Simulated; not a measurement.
# Two runs on W

System: W (Im-3m, 1 atom in the cell).
Method of run 1: Kohn-Sham DFT of a periodic cell, LDA, built-in PAW, no spin polarisation.

The structure derives from an entry of the Crystallography Open Database. Text and figures count atoms from 1; the logs count them from 0 in places.

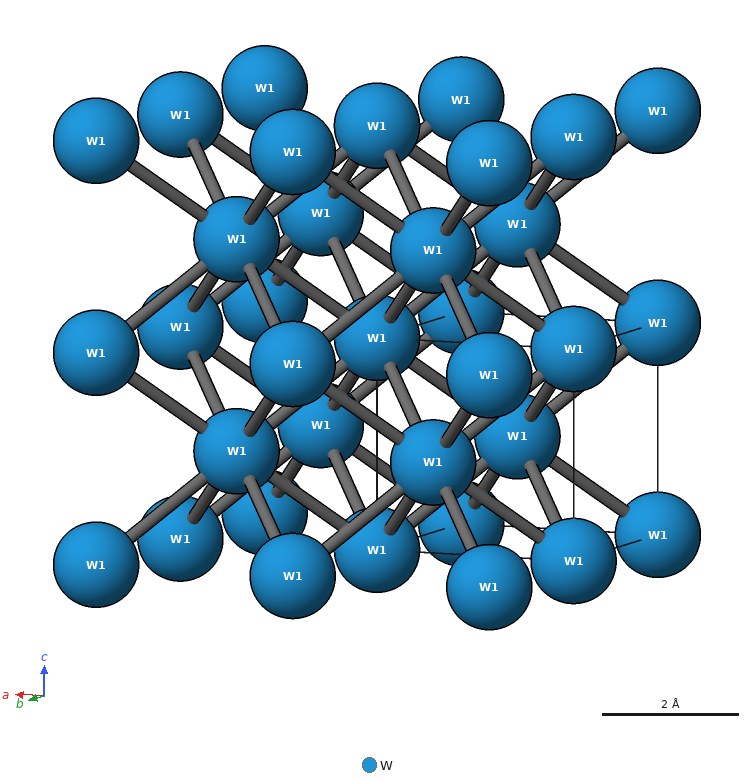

Fig. 1: The input geometry (ball-and-stick view of the cell 2 times as large as that of the calculation, set on its symmetry axes, repeated 2 × 2 × 2, seen at an oblique angle; atoms are numbered from 1 in the order of the input). An atom can appear more than once, as a periodic image.

Input, run 1:
```yaml
crystal:
  lattice:
    - [-1.582345, 1.582345, 1.582345]
    - [1.582345, -1.582345, 1.582345]
    - [1.582345, 1.582345, -1.582345]
  atoms:
    - { symbol: W, position: [0.0, 0.0, 0.0] }
hamiltonian:
  xc: lda
  pseudopotentials: { kind: paw }
kpoints:
  mp_grid: { grid: [12, 12, 12] }
scf:
  occupations: { method: fermi_dirac, width: 0.05 }
output:
  forces: true
  stress: true
  eigenvalues: true
relax:
  f_tol: 0.01
  max_steps: 40
  cell: { stress_tol: 0.05 }
```

Command:
```bash
dft run input.yaml --threads 2 --pin off --max-ram 5632MiB --backend cpu --events-out ev --progress --plain --runs-dir out
```

Hardware: 2 threads of Arm Neoverse V2, 24 GiB of memory available, shared host.

Output, shortened to warnings, some set-up lines, iterations and results (run 1):
```
Basis set: ecut = 420 eV, 321 PW (Γ)
Symmetry: 48 space group operations
k-points: 72 of 1728
Initial density: superposition of atomic densities (neutral atoms: chi_scale 0, normalization atom), corrected by the library's trained network
[...]
SCF iter   1: F=—  HF=-10129.837267 eV  |F-HF|=—  |Δ(HF+E_count)|=         —  Δρ=5.35e-3  dr2=3.50e-3  ethr=1.77e-3  ⟨swp⟩=5.1  Hψ=4248  notcnv=0
SCF iter   2: F=—  HF=-10129.835895 eV  |F-HF|=—  |Δ(HF+E_count)|=   1.37e-3  Δρ=2.08e-3  dr2=2.54e-4  ethr=2.50e-5  ⟨swp⟩=1.7  Hψ=1485  notcnv=0
SCF iter   3: F=—  HF=-10129.835903 eV  |F-HF|=—  |Δ(HF+E_count)|=   7.81e-6  Δρ=6.26e-4  dr2=1.55e-5  ethr=1.81e-6  ⟨swp⟩=1.3  Hψ=844  notcnv=0
SCF iter   4: F=—  HF=-10129.835906 eV  |F-HF|=—  |Δ(HF+E_count)|=   2.73e-6  Δρ=2.90e-5  dr2=6.37e-8  ethr=1.11e-7  ⟨swp⟩=1.1  Hψ=796  notcnv=0
SCF iter   5: F=-10129.835906 eV  HF=-10129.835906 eV  |F-HF|=8.89e-9  |Δ(HF+E_count)|=   4.19e-9  Δρ=7.87e-6  dr2=1.05e-8  ethr=4.55e-10  ⟨swp⟩=2.1  Hψ=1315  notcnv=0
[... 23 lines ...]
SCF iter   2: F=—  HF=-10129.848793 eV  |F-HF|=—  |Δ(HF+E_count)|=   3.20e-7  Δρ=2.04e-5  dr2=8.42e-9  ethr=3.00e-10  ⟨swp⟩=2.4  Hψ=1213  notcnv=0
SCF iter   3: F=—  HF=-10129.848793 eV  |F-HF|=—  |Δ(HF+E_count)|=   2.73e-9  Δρ=1.50e-6  dr2=9.64e-11  ethr=6.01e-11  ⟨swp⟩=2.0  Hψ=875  notcnv=0
SCF iter   4: F=-10129.848793 eV  HF=-10129.848793 eV  |F-HF|=5.46e-12  |Δ(HF+E_count)|=  3.27e-11  Δρ=2.66e-7  dr2=2.34e-12  ethr=1.00e-12  ⟨swp⟩=6.6  Hψ=3569  notcnv=0
SCF 5 converged in 4 iterations: F = -10129.848793 eV  dr2 = 2.34e-12
relax step   5: F+E_penalty+E_count = -10129.84879329 eV  Δ(F+E_penalty+E_count) = +1.091e-4 eV  max|allowed force component| = 0.000e0 eV/Å  Δτ_max = 0.0000 Å  P = +0.008 …
basis re-selected at this cell: Δ(F+E_penalty+E_count) = +1.091e-4 eV, ΔP = -0.002 GPa vs the last step (what re-selecting the basis moved, of the pressure what is left beyond the Pulay correction that the steps carried, after the strain that the cell walked since its last selection, with what the …
SCF converged after 4 iterations
Free energy (F): -10129.848793 eV
Harris-Foulkes:  -10129.848793 eV  (|F-HF|=5.46e-12)
Internal energy: -10129.843611 eV  (E = F + TS)
E sigma→0 (E₀):  -10129.846202 eV
Entropy (-TS):   -0.005182 eV (-5.182 meV/atom)
Fermi energy:    22.995251 eV
--- Per-component energies (eV) ---
  E_band       = -75.787290
  E_kinetic    = 452.154773
  E_local      = -585.266370  (includes V_loc(G=0)·N_el)
  E_nonlocal   = 6.429489
  E_hartree    = 210.470099
  E_xc         = -265.676617
  E_vxc        = -239.751049  (∫ρ·V_xc dr)
  E_paw        = -8309.753981  (= ΣΔE_a)
  E_vpaw       = -130.294274  (= ΣTr[D̂ρ^β])
  E_aug_tail   = -0.000070  (compensation charges beyond the density's cutoff)
  E_ewald      = -1638.484090
  E_core_change = 0.283153  (= ΣΔE_core)
  E_smearing   = -0.005182  (= −TS)
  E_closure    = 0.000000  (closes the sum)
  Σ components = -10129.848793   (vs F -10129.848793, Δ=0.00e0)
--- Forces (eV/Å), atoms counted from 1 ---
  atom   1  W      0.00000000    -0.00000000     0.00000000
  max |Σ_I F_I| component: 3.45e-31 eV/Å
--- Stress (GPa, compression-positive) ---
        0.008323       0.000000       0.000000
       -0.000000       0.008323      -0.000000
        0.000000       0.000000       0.008323
  P = ⅓ Tr σ = 0.0083 GPa (0.083 kbar)
--- Relaxed structure (4 steps of the walk, 3 accepted, 1 SCFs on fresh bases) ---
  F+E_penalty+E_count = -10129.84879329 eV   max|allowed force component| = 0.000e0 eV/Å   (the final SCF, on the basis selected at the relaxed cell)
  cell:  # Å, volume = 15.3960 Å³
    - [-1.5671680421969043, 1.5671680421969043, 1.5671680421969043]
    - [1.5671680421969043, -1.5671680421969043, 1.5671680421969043]
    - [1.5671680421969043, 1.5671680421969043, -1.5671680421969043]
  atoms:
    - { symbol: W, position: [0.0, 0.0, 0.0] }
```

Run 2 used a changed input.

The two runs side by side:

| quantity | run 1 | run 2 |
| --- | --- | --- |
| outcome | converged | converged |
| free energy per atom (eV) | −10129.8488 | −10384.8256 |
| energy per atom, smearing taken to zero (eV) | −10129.8462 | −10384.8233 |
| gap on the mesh (eV) | 0.00 | 0.00 |
| pressure (GPa) | 0.01 | 0.00 |
| volume per atom (Å³) | 15.40 | 16.15 |
| largest force (eV/Å) | 0.000 | 0.000 |
| SCF iterations | 23 | 23 |
| irreducible k-points | 72 | 72 |
| wall time (shared host) | 2.3 s | 2.4 s |

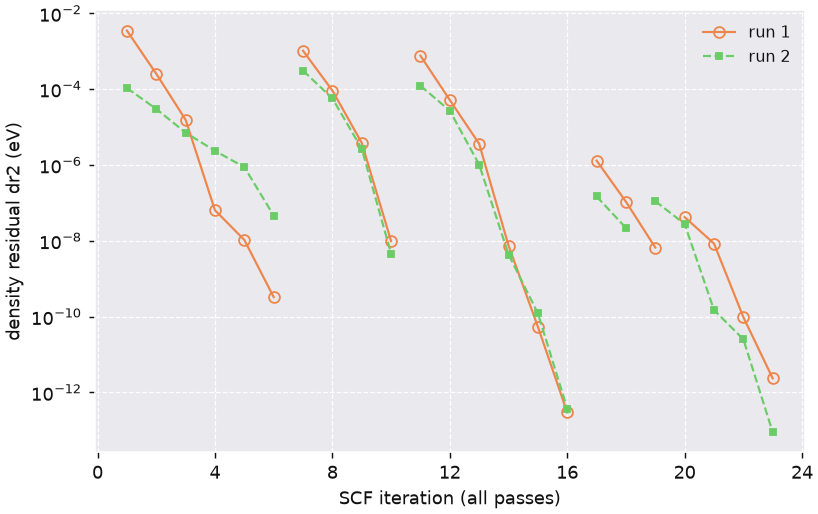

Fig. 2: Convergence of the two runs: density residual dr2 against the SCF iteration. A break in a curve parts two SCF passes. Run 1 takes 23 iterations in all, and run 2 takes 23.

Which change of the input explains these differences?

The change (lines with − go, lines with + come):
```diff
-  xc: lda
+  xc: pbe
```

The total energies belong to different methods, so their difference says nothing on which is more stable or more accurate. The volume per atom goes from 15.40 to 16.15 Å³. The functional changes from LDA to PBE. The number of SCF iterations is the same.

Output, shortened to warnings, some set-up lines, iterations and results (run 2):
```
Basis set: ecut = 420 eV, 321 PW (Γ), exchange–correlation on 40×40×40 points (8 copies of the dense FFT grid, shifted against one another)
Symmetry: 48 space group operations
k-points: 72 of 1728
Initial density: superposition of atomic densities (neutral atoms: chi_scale 0, normalization atom), corrected by the library's trained network
[...]
SCF iter   1: F=—  HF=-10384.820443 eV  |F-HF|=—  |Δ(HF+E_count)|=         —  Δρ=1.70e-3  dr2=1.07e-4  ethr=1.77e-3  ⟨swp⟩=5.0  Hψ=4221  notcnv=0
SCF iter   2: F=—  HF=-10384.820234 eV  |F-HF|=—  |Δ(HF+E_count)|=   2.09e-4  Δρ=8.96e-4  dr2=2.99e-5  ethr=7.64e-7  ⟨swp⟩=2.3  Hψ=1829  notcnv=0
SCF iter   3: F=—  HF=-10384.820261 eV  |F-HF|=—  |Δ(HF+E_count)|=   2.73e-5  Δρ=2.35e-4  dr2=7.10e-6  ethr=2.14e-7  ⟨swp⟩=2.0  Hψ=1235  notcnv=0
SCF iter   4: F=—  HF=-10384.820259 eV  |F-HF|=—  |Δ(HF+E_count)|=   2.27e-6  Δρ=1.49e-4  dr2=2.35e-6  ethr=5.07e-8  ⟨swp⟩=1.4  Hψ=874  notcnv=0
SCF iter   5: F=—  HF=-10384.820258 eV  |F-HF|=—  |Δ(HF+E_count)|=   7.07e-7  Δρ=8.45e-5  dr2=8.75e-7  ethr=1.68e-8  ⟨swp⟩=1.0  Hψ=787  notcnv=0
[... 23 lines ...]
SCF iter   3: F=—  HF=-10384.825624 eV  |F-HF|=—  |Δ(HF+E_count)|=   1.65e-8  Δρ=1.27e-6  dr2=1.48e-10  ethr=1.97e-10  ⟨swp⟩=2.1  Hψ=1226  notcnv=0
SCF iter   4: F=—  HF=-10384.825624 eV  |F-HF|=—  |Δ(HF+E_count)|=  1.27e-11  Δρ=4.10e-7  dr2=2.52e-11  ethr=1.00e-12  ⟨swp⟩=6.5  Hψ=3480  notcnv=0
SCF iter   5: F=-10384.825624 eV  HF=-10384.825624 eV  |F-HF|=1.82e-12  |Δ(HF+E_count)|=  1.46e-11  Δρ=3.31e-8  dr2=8.87e-14  ethr=1.00e-12  ⟨swp⟩=5.5  Hψ=2872  notcnv=0
SCF 5 converged in 5 iterations: F = -10384.825624 eV  dr2 = 8.87e-14
relax step   5: F+E_penalty+E_count = -10384.82562407 eV  Δ(F+E_penalty+E_count) = -1.393e-4 eV  max|allowed force component| = 0.000e0 eV/Å  Δτ_max = 0.0000 Å  P = +0.004 …
basis re-selected at this cell: Δ(F+E_penalty+E_count) = -1.393e-4 eV, ΔP = -0.002 GPa vs the last step (what re-selecting the basis moved, of the pressure what is left beyond the Pulay correction that the steps carried, after the strain that the cell walked since its last selection, with what the …
SCF converged after 5 iterations
Free energy (F): -10384.825624 eV
Harris-Foulkes:  -10384.825624 eV  (|F-HF|=1.82e-12)
Internal energy: -10384.821069 eV  (E = F + TS)
E sigma→0 (E₀):  -10384.823347 eV
Entropy (-TS):   -0.004555 eV (-4.555 meV/atom)
Fermi energy:    22.053607 eV
--- Per-component energies (eV) ---
  E_band       = -87.802506
  E_kinetic    = 449.450050
  E_local      = -611.217914  (includes V_loc(G=0)·N_el)
  E_nonlocal   = 0.209335
  E_hartree    = 218.617366
  E_xc         = -266.825126
  E_vxc        = -238.633616  (∫ρ·V_xc dr)
  E_paw        = -8562.371613  (= ΣΔE_a)
  E_vpaw       = -124.845026  (= ΣTr[D̂ρ^β])
  E_aug_tail   = -0.000064  (compensation charges beyond the density's cutoff)
  E_ewald      = -1612.683105
  E_smearing   = -0.004555  (= −TS)
  E_closure    = 0.000000  (closes the sum)
  Σ components = -10384.825624   (vs F -10384.825624, Δ=0.00e0)
--- Forces (eV/Å), atoms counted from 1 ---
  atom   1  W      0.00000000    -0.00000000    -0.00000000
  max |Σ_I F_I| component: 1.21e-31 eV/Å
--- Stress (GPa, compression-positive) ---
        0.003591       0.000000       0.000000
       -0.000000       0.003591      -0.000000
       -0.000000       0.000000       0.003591
  P = ⅓ Tr σ = 0.0036 GPa (0.036 kbar)
--- Relaxed structure (4 steps of the walk, 3 accepted, 1 SCFs on fresh bases) ---
  F+E_penalty+E_count = -10384.82562407 eV   max|allowed force component| = 0.000e0 eV/Å   (the final SCF, on the basis selected at the relaxed cell)
  cell:  # Å, volume = 16.1468 Å³
    - [-1.592240840942869, 1.592240840942869, 1.592240840942869]
    - [1.592240840942869, -1.592240840942869, 1.592240840942869]
    - [1.592240840942869, 1.592240840942869, -1.592240840942869]
  atoms:
    - { symbol: W, position: [0.0, 0.0, 0.0] }
```

For both runs: Spin–orbit coupling is left out, which matters for W.
